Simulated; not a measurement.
A series of calculations on Na

## 1. Relaxation

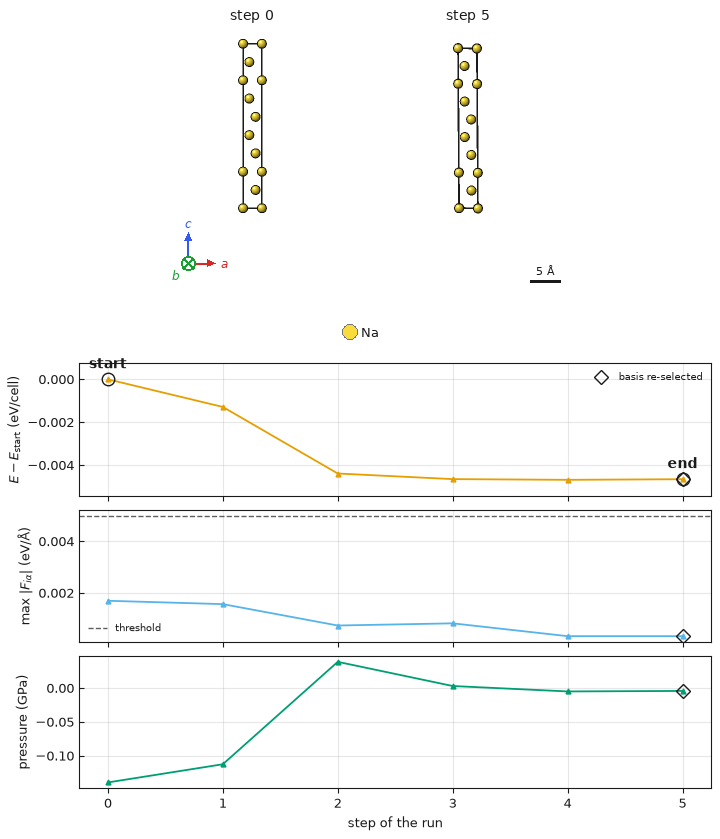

First and last geometry of a relaxation of solid Na (set up in C2/m), with the history of the run. The picture is a spheres-only view of the conventional cell (3 times the calculation's cell), seen along the b axis. Lengths and directions refer to the drawn axes.

Method: DFT PBEsol, scalar-relativistic, plane waves, PAW. Set-up: plane-wave cutoff 420 eV; k-point mesh 14 × 14 × 6; occupations gaussian; smearing width 0.1 eV; no spin polarisation; cell and atoms relaxed; force threshold 0.005 eV/Å; at most 80 steps.

Q: Read the history and describe the run.

A: It converged. The energy falls by 4.7 meV per cell of the calculation in 4 accepted moves (5 points after the start). The largest force component goes from 0.0017 to 0.00033 eV/Å. The pressure goes from −0.14 to 0.00 GPa. At 1 point the geometry stayed and the basis and grid were re-selected for the new cell (energy shift of less than 0.05 meV per cell of the calculation at most each time). The largest moves relative to the cell, 0.023 Å, are those of Na atoms. The drawn cell changes as follows: a = b 3.697 → 3.710 Å (+0.4 %), c 28.095 → 27.318 Å (−2.8 %), α 89.8° → 88.5°, β 90.2° → 91.5°, γ 119.7° → 119.4°; the volume changes by −1.8 %. Near-neighbour distances that change, for instance: Na–Na 3.781 → 3.689 Å, Na–Na 3.789 → 3.734 Å, Na–Na 3.713 → 3.741 Å, Na–Na 3.697 → 3.710 Å. The space group stays C2/m (No. 12).

```csv
step,"E − E(0), meV/atom","largest force component, eV/Å","pressure, GPa","volume, Å³/atom",note
0,0.00,0.0017,-0.14,37.052,
1,-0.43,0.0016,-0.11,36.909,
2,-1.46,0.0007,0.04,36.171,
3,-1.55,0.0008,0.00,36.332,
4,-1.56,0.0003,0.00,36.368,
5,-1.55,0.0003,0.00,36.368,"same geometry, new basis"
```

## 2. Relaxation

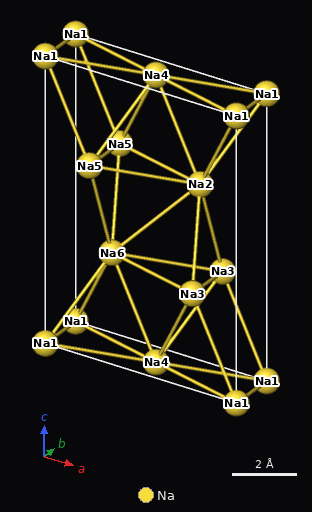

This is the input geometry for a relaxation of a crystal of Na (set up in C2/m). A ball-and-stick model of the cell of the calculation, seen slightly off an axis.

Case: uniaxial strain along c of -2.0 %; a, b and atoms relaxed.

The calculation used DFT PBEsol, scalar-relativistic, plane waves, PAW.

Input
```yaml
crystal:
  lattice:
    - [6.4296251779, 0.0, 0.0396550695]
    - [0.0, 3.7600356585, 0.0]
    - [-2.3628274061, 0.0, 8.9196538315]
  atoms:
    - { symbol: Na, position: [0.0, 0.0, 0.0] }
    - { symbol: Na, position: [0.7307858939, 0.5, 0.6667904698] }
    - { symbol: Na, position: [0.7692141061, 0.0, 0.3332095302] }
    - { symbol: Na, position: [0.5, 0.5, 0.0] }
    - { symbol: Na, position: [0.2307858939, 0.0, 0.6667904698] }
    - { symbol: Na, position: [0.2692141061, 0.5, 0.3332095302] }
basis:
  ecutwfc: 420
kpoints:
  mp_grid: { grid: [6, 10, 4] }
hamiltonian:
  xc: pbesol
scf:
  occupations: { method: gaussian, width: 0.1 }
output:
  forces: true
  stress: true
  eigenvalues: true
relax:
  adjacent_minimum: "off"
  f_tol: 0.008
  max_steps: 40
  cell: { stress_tol: 0.05, fix: [c, angles] }
```

Predict the outcome.

After 2 accepted moves (3 points after the start) the energy has fallen by 0.2 meV per atom. Largest force component: 0.0058 eV/Å at the start, 0.001 eV/Å at the end. Pressure: 0.08 GPa at the start and 0.11 GPa at the end. The SCF was repeated once at an unchanged geometry on a basis and grid sized afresh for the cell, which shifted the energy by less than 0.05 meV per atom at most. The largest moves relative to the cell, 0.008 Å, are those of Na2, Na3, Na5 and Na6. Na5 goes roughly along −a. The drawn cell changes as follows: a 6.430 → 6.374 Å (−0.9 %), b 3.760 → 3.775 Å (+0.4 %), c unchanged at 9.227 Å; the volume changes by −0.5 %. Some distances before and after: Na2–Na6 3.703 → 3.678 Å, Na1–Na4 3.724 → 3.704 Å, Na1–Na1 3.760 → 3.775 Å, Na1–Na3 3.733 → 3.722 Å. The space group stays C2/m (No. 12). The run took roughly 40 core-seconds on a shared host.

Step by step:

```json
{"step": "0", "E − E(0), meV/atom": "0.00", "largest force component, eV/Å": "0.0058", "pressure, GPa": "0.08", "volume, Å³/atom": "35.998", "note": ""}
{"step": "1", "E − E(0), meV/atom": "-0.08", "largest force component, eV/Å": "0.0041", "pressure, GPa": "0.08", "volume, Å³/atom": "35.958", "note": ""}
{"step": "2", "E − E(0), meV/atom": "-0.19", "largest force component, eV/Å": "0.0010", "pressure, GPa": "0.11", "volume, Å³/atom": "35.831", "note": ""}
{"step": "3", "E − E(0), meV/atom": "-0.19", "largest force component, eV/Å": "0.0010", "pressure, GPa": "0.11", "volume, Å³/atom": "35.831", "note": "same geometry, new basis"}
```

After the run, drawn alike:

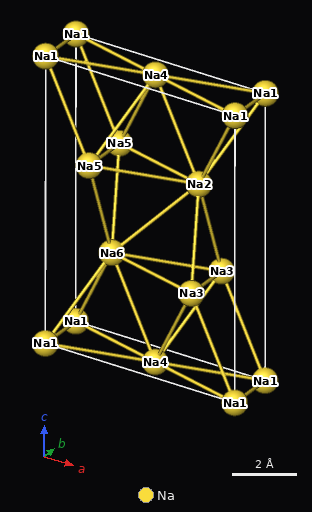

## 3. Series

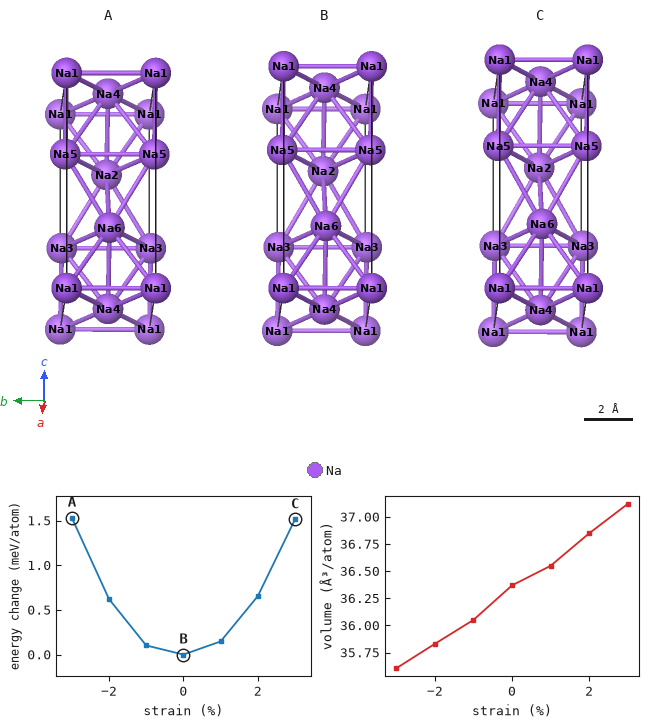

Members of a series of calculations on crystalline Na (set up in C2/m), marked on the first curve. A ball-and-stick model of the cell of the calculation, seen from a free direction.

Method: DFT PBEsol, scalar-relativistic, plane waves, PAW. (plane-wave cutoff 420 eV; k-point mesh 6 × 10 × 4; occupations gaussian; smearing width 0.1 eV; no spin polarisation)

Q: Which kind of strain is it, and how does the structure respond?

A: Uniaxial strain along c; a, b and atoms relaxed. A (strain −3.0 %): energy change 1.5 meV/atom, volume 35.61 Å³ per atom. B (strain 0.0 %): energy change 0.0 meV/atom, volume 36.37 Å³ per atom. C (strain 3.0 %): energy change 1.5 meV/atom, volume 37.12 Å³ per atom. The rest compares A with C. The volume changes by +4.3 %, with a 6.379 → 6.374 Å (−0.1 %), b 3.784 → 3.736 Å (−1.3 %), c 9.133 → 9.698 Å (+6.2 %), β 104.3° → 105.4°. Near-neighbour distances before and after: Na–Na 3.689 → 3.879 Å, Na–Na 3.641 → 3.739 to 3.809 Å, Na–Na 3.664 → 3.729 Å.
